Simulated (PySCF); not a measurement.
# Charges calculation, with input and output: CuO

- system: CuO (Pm-3m, 2 atoms in the cell)
- method: Kohn-Sham DFT of a periodic cell in Gaussian orbitals, PBE0(a), pob-tzvp-rev2 (all-electron), no spin polarisation (PySCF 2.14.0)

The structure was built on a prototype by a generator; it need not be a known phase. It belongs to a series of runs on one base structure; here: exact exchange share = 0.35.

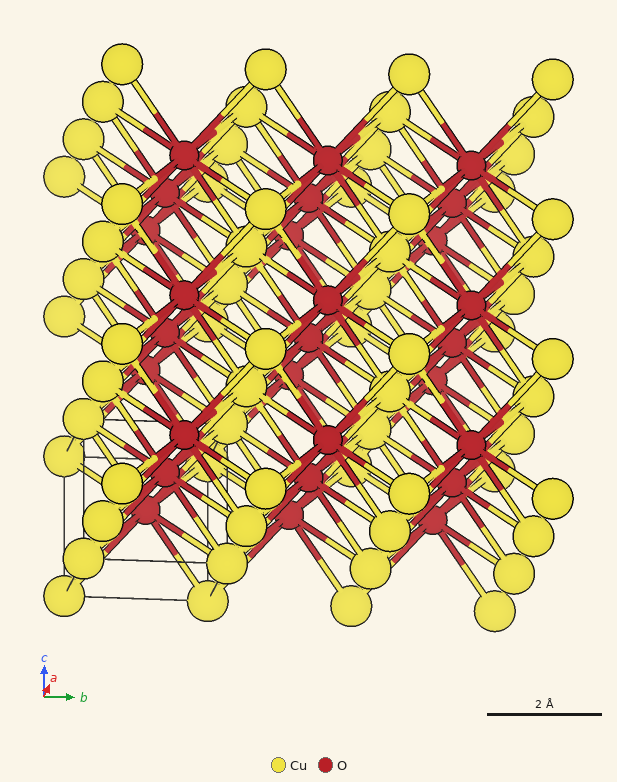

**Figure 1.** The input geometry (ball-and-stick view of the cell of the calculation, repeated 3 × 3 × 3, seen at an oblique angle). Near neighbours in the crystal (not all of them lie inside the picture): Cu has 8 O at 2.21 Å; O has 8 Cu at 2.21 Å.

The input:
```python
import json
import numpy as np
from pyscf.pbc import gto, scf, dft, df
from pyscf.pbc.tools import pyscf_ase
from ase.spacegroup import crystal

atoms = crystal(['Cu', 'O'], [[0.0, 0.0, 0.0], [0.5, 0.5, 0.5]],
                spacegroup=221, setting=1, cellpar=[2.55255061, 2.55255061, 2.55255061, 90.0, 90.0, 90.0], primitive_cell=True)  # Pm-3m: Cu 1a, O 1b
cell = pyscf_ase.cell_from_ase(atoms)
cell.basis = 'pob-tzvp-rev2'
cell.exp_to_discard = 0.1
cell.precision = 1e-08
cell.max_memory = 5040  # MB
cell.verbose = 4
cell.build()

res = {}
kpts = cell.make_kpts([2, 2, 2])
mf = dft.KRKS(cell, kpts, xc='0.35*HF + 0.65*GGA_X_PBE, GGA_C_PBE', exxdiv='ewald')
mf = mf.density_fit()
mf.with_df._cderi = 'cderi.h5'  # three-centre integrals saved by an earlier run on this cell, basis and mesh
mf = mf.smearing(sigma=0.00183747, method='fermi')  # hartree
mf.conv_tol = 1e-07
mf.max_cycle = 60

mf.kernel()
res.update(converged=bool(mf.converged), e_tot=mf.e_tot, nelec=cell.nelectron, nao=cell.nao, mesh=list(map(int, cell.mesh)), a=cell.lattice_vectors().tolist(), coords=cell.atom_coords().tolist(),
           mo_energy=[np.real(x).tolist() for x in mf.mo_energy], mo_occ=[np.real(x).tolist() for x in mf.mo_occ])
res.update(e_free=mf.e_free, e_zero=mf.e_zero)
res.update(kpts=cell.get_scaled_kpts(kpts).tolist())
res['parts'] = {k: float(np.real(v)) for k, v in mf.scf_summary.items() if np.isscalar(v)}
json.dump(res, open('results.json', 'w'))
if not mf.converged:
    raise SystemExit('SCF not converged')

print('levels (eV)')
for i, kp in enumerate(res['kpts'][:40]):
    print('k %7.4f %7.4f %7.4f  ' % tuple(kp), ' '.join('%.3f' % (x * 27.211386) for x in res['mo_energy'][i][:24]))

# Mulliken populations
dm, s = np.asarray(mf.make_rdm1()), np.asarray(mf.get_ovlp())
sites = cell.aoslice_by_atom()[:, 2:]
tot = np.einsum('kij,kji->i', dm, s).real / len(kpts)
res['mulliken'] = [cell.atom_charge(i) - tot[a0:a1].sum() for i, (a0, a1) in enumerate(sites)]
print('Mulliken charges', np.round(res['mulliken'], 5))
res['meta_lowdin'] = mf.mulliken_meta()[1].tolist()
res['done'] = True
json.dump(res, open('results.json', 'w'))
```

Run on 4 threads of AMD EPYC (Zen 3), 189 GiB of memory available, shared host.

Run as:
```bash
OMP_NUM_THREADS=4 python -u run.py > log
```

What the program printed:
```
UserWarning: Electron number 37 and spin 0 are not consistent in cell

  warnings.warn('Electron number %d and spin %d are not consistent '
Discarded 0 diffused primitive functions, 0 contracted functions

PySCF version 2.14.0

[INPUT] verbose = 4
[INPUT] num. atoms = 2
[INPUT] num. electrons = 37
[INPUT] charge = 0
[INPUT] spin (= nelec alpha-beta = 2S) = 0
[INPUT] symmetry False subgroup None
[INPUT] Mole.unit = angstrom
[INPUT] Symbol           X                Y                Z      unit          X                Y                Z       unit  Magmom
[INPUT]  1 Cu     0.000000000000   0.000000000000   0.000000000000 AA    0.000000000000   0.000000000000   0.000000000000 Bohr   0.0
[INPUT]  2 O      1.276275305000   1.276275305000   1.276275305000 AA    2.411810785996   2.411810785996   2.411810785996 Bohr   0.0

nuclear repulsion = -304.734986477102
number of shells = 22
number of NR pGTOs = 120
number of NR cGTOs = 58
basis = pob-tzvp-rev2
ecp = {}
lattice vectors  a1 [4.823621572, 0.000000000, 0.000000000]
                 a2 [0.000000000, 4.823621572, 0.000000000]
                 a3 [0.000000000, 0.000000000, 4.823621572]
dimension = 3
low_dim_ft_type = None
Cell volume = 112.233
exp_to_discard = 0.1
rcut = 17.815424727763865 (nimgs = [4 4 4])
precision = 1e-08
pseudo = None
ke_cutoff = 19791639.96022903
    = [9663 9663 9663] mesh (902268797247 PWs)

******** <class 'pyscf.pbc.scf.smearing.SmearingKRKS'> ********
method = SmearingKRKS
initial guess = minao
damping factor = 0
level_shift factor = 0
DIIS = <class 'pyscf.scf.diis.CDIIS'>
diis_start_cycle = 1
diis_space = 8
diis_damp = 0
SCF conv_tol = 1e-07
SCF conv_tol_grad = None
SCF max_cycles = 60
direct_scf = True
direct_scf_tol = 1e-13

******** PBC SCF flags ********
N kpts = 8
Exchange divergence treatment (exxdiv) = ewald
    madelung (= occupied orbital energy shift) = 0.2941044853057577
    Total energy shift due to Ewald probe charge = -1/2 * Nelec*madelung = -5.44093297816
Smearing method = fermi
DF object = <pyscf.pbc.df.df.GDF object>
XC functionals = 0.35*HF + 0.65*GGA_X_PBE, GGA_C_PBE
small_rho_cutoff = 0
radial grids:
    Treutler-Ahlrichs [JCP 102, 346 (1995); DOI:10.1063/1.469408] (M4) radial grids

becke partition: Becke, JCP 88, 2547 (1988); DOI:10.1063/1.454033
pruning grids: <function nwchem_prune>
grids dens level: 3
symmetrized grids: False
atomic radii adjust function: <function treutler_atomic_radii_adjust>
Set gradient conv threshold to 0.000316228

******** <class 'pyscf.pbc.df.rsdf_builder._RSNucBuilder'> ********
mesh = [11 11 11] (1331 PWs)
ke_cutoff = 21.209151398988038
omega = 0.5608826148289595
exclude_d_aux = False
exclude_dd_block = True
j2c_eig_always = False
has_long_range = True
tot grids = 37336
cell vol = 112.232771  sum(weights) = 112.247441
nelec by numeric integration = 37.00037615061664
init E= -1719.04958270717
    sigma = 0.00183747  Optimized mu = 0.716755618647  entropy = 0.112363112798
nelec by numeric integration = 37.00048123851161
    Total E(T) = -1713.50627889541  Free energy = -1713.50648535926  E0 = -1713.50638212734
cycle= 1 E= -1713.50627889541  delta_E= 5.54  |g|= 9.61  |ddm|= 18.9
    sigma = 0.00183747  Optimized mu = 0.878078534374  entropy = 0.691919525546
nelec by numeric integration = 37.00046289036026
    Total E(T) = -1708.75070336263  Free energy = -1708.751974744  E0 = -1708.75133905332
cycle= 2 E= -1708.75070336263  delta_E= 4.76  |g|= 19.2  |ddm|= 12.6
    sigma = 0.00183747  Optimized mu = 0.514878003321  entropy = 1.27555142001
nelec by numeric integration = 37.00025584367634
    Total E(T) = -1715.15408960421  Free energy = -1715.15643339168  E0 = -1715.15526149794
cycle= 3 E= -1715.15408960421  delta_E= -6.4  |g|=  3.3  |ddm|= 10.5
    sigma = 0.00183747  Optimized mu = 0.564211143578  entropy = 0.954630344775
nelec by numeric integration = 37.000288543767624
    Total E(T) = -1715.38034792186  Free energy = -1715.38210202648  E0 = -1715.38122497417
cycle= 4 E= -1715.38034792186  delta_E= -0.226  |g|= 0.466  |ddm|= 1.35
    sigma = 0.00183747  Optimized mu = 0.544718555007  entropy = 0.941431031724
nelec by numeric integration = 37.00027063453498
    Total E(T) = -1715.37894372126  Free energy = -1715.38067357253  E0 = -1715.3798086469
cycle= 5 E= -1715.37894372126  delta_E= 0.0014  |g|= 0.683  |ddm|= 0.728
    sigma = 0.00183747  Optimized mu = 0.563407496492  entropy = 0.623294646428
nelec by numeric integration = 37.00027213446534
    Total E(T) = -1715.39586871358  Free energy = -1715.39701399879  E0 = -1715.39644135619
cycle= 6 E= -1715.39586871358  delta_E= -0.0169  |g|= 0.127  |ddm|= 0.985
    sigma = 0.00183747  Optimized mu = 0.544088644934  entropy = 0.477385626742
nelec by numeric integration = 37.000270872366706
    Total E(T) = -1715.39818503919  Free energy = -1715.39906222096  E0 = -1715.39862363008
cycle= 7 E= -1715.39818503919  delta_E= -0.00232  |g|= 0.0445  |ddm|= 0.184
    sigma = 0.00183747  Optimized mu = 0.533379512913  entropy = 0.477386004758
nelec by numeric integration = 37.0002700043397
    Total E(T) = -1715.3982677637  Free energy = -1715.39914494616  E0 = -1715.39870635493
cycle= 8 E= -1715.3982677637  delta_E= -8.27e-05  |g|= 0.0041  |ddm|= 0.069
    sigma = 0.00183747  Optimized mu = 0.535734285453  entropy = 0.477385723292
nelec by numeric integration = 37.000269951645315
    Total E(T) = -1715.3982712113  Free energy = -1715.39914839325  E0 = -1715.39870980228
cycle= 9 E= -1715.3982712113  delta_E= -3.45e-06  |g|= 0.000828  |ddm|= 0.0139
    sigma = 0.00183747  Optimized mu = 0.53598704895  entropy = 0.477383999553
nelec by numeric integration = 37.00026994916668
    Total E(T) = -1715.39827223546  Free energy = -1715.39914941424  E0 = -1715.39871082485
cycle= 10 E= -1715.39827223546  delta_E= -1.02e-06  |g|= 0.000831  |ddm|= 0.00983
    sigma = 0.00183747  Optimized mu = 0.535693354312  entropy = 0.476861259072
nelec by numeric integration = 37.00026994530647
    Total E(T) = -1715.39828384967  Free energy = -1715.39916006793  E0 = -1715.3987219588
cycle= 11 E= -1715.39828384967  delta_E= -1.16e-05  |g|= 0.00125  |ddm|= 0.0476
    sigma = 0.00183747  Optimized mu = 0.535647148196  entropy = 0.477378044967
nelec by numeric integration = 37.000269942522294
    Total E(T) = -1715.39827252759  Free energy = -1715.39914969543  E0 = -1715.39871111151
cycle= 12 E= -1715.39827252759  delta_E= 1.13e-05  |g|= 0.000163  |ddm|= 0.0441
    sigma = 0.00183747  Optimized mu = 0.535675695515  entropy = 0.477385317177
nelec by numeric integration = 37.00026994536065
    Total E(T) = -1715.39827236759  Free energy = -1715.39914954878  E0 = -1715.39871095818
cycle= 13 E= -1715.39827236759  delta_E= 1.6e-07  |g|= 3.62e-05  |ddm|= 0.00625
    sigma = 0.00183747  Optimized mu = 0.535673797523  entropy = 0.477377955365
nelec by numeric integration = 37.00026994541554
    Total E(T) = -1715.39827253  Free energy = -1715.39914969767  E0 = -1715.39871111383
cycle= 14 E= -1715.39827253  delta_E= -1.62e-07  |g|= 0.000152  |ddm|= 0.00471
    sigma = 0.00183747  Optimized mu = 0.535672900637  entropy = 0.477385743266
nelec by numeric integration = 37.0002699454465
    Total E(T) = -1715.3982723582  Free energy = -1715.39914954018  E0 = -1715.39871094919
cycle= 15 E= -1715.3982723582  delta_E= 1.72e-07  |g|= 4.32e-06  |ddm|= 0.00608
    sigma = 0.00183747  Optimized mu = 0.535672774737  entropy = 0.477385743749
nelec by numeric integration = 37.00026994535565
    Total E(T) = -1715.39827235819  Free energy = -1715.39914954018  E0 = -1715.39871094918
cycle= 16 E= -1715.39827235819  delta_E= 9.55e-12  |g|= 2.24e-06  |ddm|= 9.52e-05
    sigma = 0.00183747  Optimized mu = 0.53567290244  entropy = 0.47738570645
```

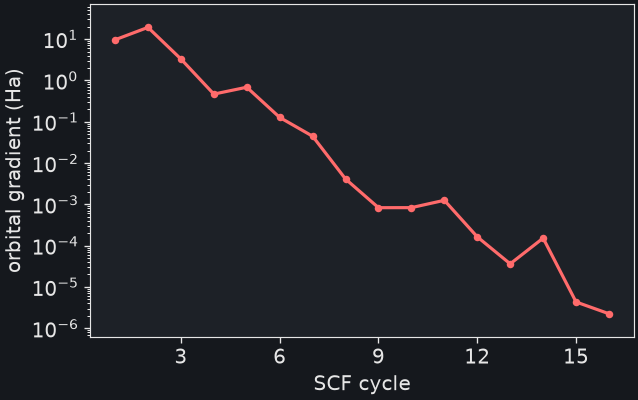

**Figure 2.** Convergence of the self-consistent field: orbital gradient against the SCF cycle. The residual falls unevenly and jumps up by a factor of two or more 2 times on the way down.

```
nelec by numeric integration = 37.00026994534601
    Total E(T) = -1715.39827235901  Free energy = -1715.39914954093  E0 = -1715.39871094997
Extra cycle  E= -1715.39827235901  delta_E= -8.22e-10  |g|= 1.17e-05  |ddm|= 0.000391
converged SCF energy = -1715.39827235901
levels (eV)
k  0.0000  0.0000  0.0000   -8800.156 -1047.926 -915.196 -915.092 -915.092 -507.532 -102.060 -60.109 -59.967 -59.967 -8.965 8.614 8.614 10.816 10.816 11.102 11.213 11.213 11.471 19.014 34.389 34.389 40.262 40.309
k  0.0000  0.0000  0.5000   -8800.156 -1047.926 -915.196 -915.092 -915.092 -507.529 -102.055 -60.146 -60.006 -59.963 -7.296 4.361 8.739 8.819 8.942 10.913 11.350 14.542 16.414 26.997 34.721 38.815 40.353 40.434
k  0.0000  0.5000  0.0000   -8800.156 -1047.926 -915.196 -915.092 -915.092 -507.529 -102.055 -60.146 -60.006 -59.963 -7.296 4.361 8.739 8.819 8.942 10.913 11.350 14.542 16.414 26.997 34.721 38.815 40.353 40.434
k  0.0000  0.5000  0.5000   -8800.157 -1047.927 -915.196 -915.092 -915.092 -507.532 -102.050 -60.163 -60.036 -59.978 -6.535 7.033 7.079 9.151 10.243 10.285 10.557 11.171 12.445 23.357 32.144 32.167 37.493 45.004
k  0.5000  0.0000  0.0000   -8800.156 -1047.926 -915.196 -915.092 -915.092 -507.529 -102.055 -60.146 -60.006 -59.963 -7.296 4.361 8.739 8.819 8.942 10.913 11.350 14.542 16.414 26.997 34.721 38.815 40.353 40.434
k  0.5000  0.0000  0.5000   -8800.157 -1047.927 -915.196 -915.092 -915.092 -507.532 -102.050 -60.163 -60.036 -59.978 -6.535 7.033 7.079 9.151 10.243 10.285 10.557 11.171 12.445 23.357 32.144 32.167 37.493 45.004
k  0.5000  0.5000  0.0000   -8800.157 -1047.927 -915.196 -915.092 -915.092 -507.532 -102.050 -60.163 -60.036 -59.978 -6.535 7.033 7.079 9.151 10.243 10.285 10.557 11.171 12.445 23.357 32.144 32.167 37.493 45.004
k  0.5000  0.5000  0.5000   -8800.157 -1047.927 -915.196 -915.092 -915.092 -507.531 -102.044 -60.176 -60.030 -60.030 -5.307 5.800 5.800 5.906 11.223 11.223 13.449 13.449 13.703 31.028 31.128 31.128 33.563 41.777
Mulliken charges [ 1.18288 -1.18288]
 ** Mulliken pop on meta-lowdin orthogonal AOs **
 ** Mulliken pop  **
pop of  0 Cu 1s           1.99998
pop of  0 Cu 2s           1.99975
pop of  0 Cu 3s           1.99925
pop of  0 Cu 4s           0.42567
pop of  0 Cu 5s           0.00342
pop of  0 Cu 6s           0.00083
pop of  0 Cu 2px          1.99995
pop of  0 Cu 2py          1.99995
pop of  0 Cu 2pz          1.99995
pop of  0 Cu 3px          1.99987
pop of  0 Cu 3py          1.99987
pop of  0 Cu 3pz          1.99987
pop of  0 Cu 4px          0.00427
pop of  0 Cu 4py          0.00427
pop of  0 Cu 4pz          0.00427
pop of  0 Cu 5px          0.00089
pop of  0 Cu 5py          0.00089
pop of  0 Cu 5pz          0.00089
pop of  0 Cu 3dxy         1.88856
pop of  0 Cu 3dyz         1.88857
pop of  0 Cu 3dz^2        1.95928
pop of  0 Cu 3dxz         1.88857
pop of  0 Cu 3dx2-y2      1.95928
pop of  0 Cu 4dxy         0.00175
pop of  0 Cu 4dyz         0.00175
pop of  0 Cu 4dz^2        0.00140
pop of  0 Cu 4dxz         0.00175
pop of  0 Cu 4dx2-y2      0.00140
pop of  0 Cu 5dxy         0.00020
pop of  0 Cu 5dyz         0.00020
pop of  0 Cu 5dz^2        0.00015
pop of  0 Cu 5dxz         0.00020
pop of  0 Cu 5dx2-y2      0.00015
pop of  0 Cu 4f-3         0.00002
pop of  0 Cu 4f-2         0.00012
pop of  0 Cu 4f-1         0.00002
pop of  0 Cu 4f+0         0.00002
pop of  0 Cu 4f+1         0.00002
pop of  0 Cu 4f+2         0.00001
pop of  0 Cu 4f+3         0.00002
pop of  1 O 1s            1.99997
pop of  1 O 2s            1.90090
pop of  1 O 3s            0.00164
pop of  1 O 4s            0.00044
pop of  1 O 2px           1.66626
pop of  1 O 2py           1.66627
pop of  1 O 2pz           1.66624
pop of  1 O 3px           0.01706
pop of  1 O 3py           0.01706
pop of  1 O 3pz           0.01706
pop of  1 O 4px           0.00154
pop of  1 O 4py           0.00154
pop of  1 O 4pz           0.00154
pop of  1 O 3dxy          0.00017
pop of  1 O 3dyz          0.00017
pop of  1 O 3dz^2         0.00237
pop of  1 O 3dxz          0.00017
pop of  1 O 3dx2-y2       0.00237
 ** Mulliken atomic charges  **
charge of    0Cu =      0.96272
charge of    1O =     -0.96272
```

Summary:

| quantity | value |
| --- | --- |
| outcome | converged |
| space group (tolerance 0.01 Å) | Pm-3m (221) |
| electrons in bands | 37 |
| free energy | −46678.3888 eV |
| total energy | −46678.3650 eV |
| Fermi energy of the self-consistent step | 14.576 eV |
| gap on the k-point mesh | none (metallic) |
| wall time | 3.2 min (CPU time 7.4 min) |
| peak memory | 1.4 GiB |

Notes:

Points of doubt noted for this run: coarse mesh; mesh coarse for exact exchange. The run has no spin polarisation, so a magnetic state may lie lower. The k-point mesh may be coarse for a cell of this size, so the results may not be converged.
